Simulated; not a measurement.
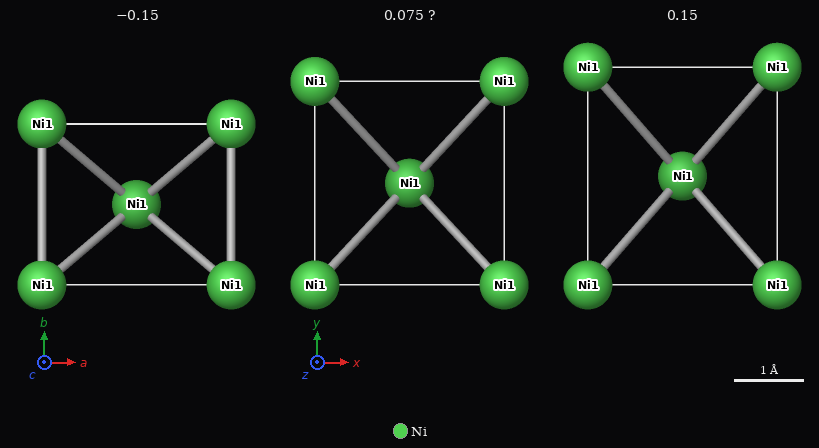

A scan of solid Ni (Im-3m): the cell is strained along y alone, with the atoms kept at their fractional coordinates. x, y and z are the Cartesian axes of the input. The picture is a ball-and-stick view of the conventional cell (2 times the calculation's cell), seen along the c axis. Lengths and directions refer to the drawn axes.

Level of theory: DFT PBEsol, scalar-relativistic, plane waves, PAW. Settings: plane-wave cutoff 420 eV; k-point mesh 24 × 24 × 24; occupations gaussian; smearing width 0.15 eV; collinear spin. Energies (free energies at the smearing named) are counted from the cell as listed in its source, which wasn't relaxed.

```tsv
strain	E − E(ref) (meV/atom)
−0.1500	180.0
−0.1125	76.5
−0.0750	22.8
−0.0375	1.1
0.0000	0.0
0.0375	13.3
0.0750	?
0.1125	71.6
0.1312	91.8
0.1500	114.1
```

> One row is withheld. What is its energy?

A straight line between the two neighbours gives 42.4 meV/atom. A cubic through the four nearest rows (0.0000, 0.0375, 0.1125, 0.1312) gives, with Lagrange weights, (−0.1428)(0.0) + (0.5998)(13.3) + (1.0018)(71.6) + (−0.4588)(91.8) = 37.6 meV/atom. The calculation gives 37.7 meV/atom, so the cubic is 0.1 meV/atom too low and the straight line 4.7 meV/atom too high, as the curve bends upwards here.

The whole profile:

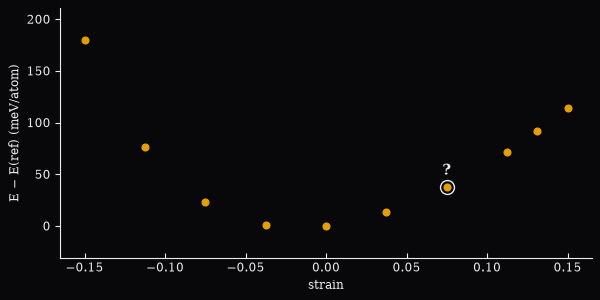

Timing: 10 of the runs behind this (PBEsol single point) needed 21 to 43 s of wall time each (median 34 s), on one thread of Intel Xeon at 2.7 GHz. Launch command: `dft run input.yaml --threads 1 --pin off --max-ram 2560MiB --backend cpu --events-out ev --progress --plain --runs-dir out`. The hosts were shared with other jobs. The program was a development build.
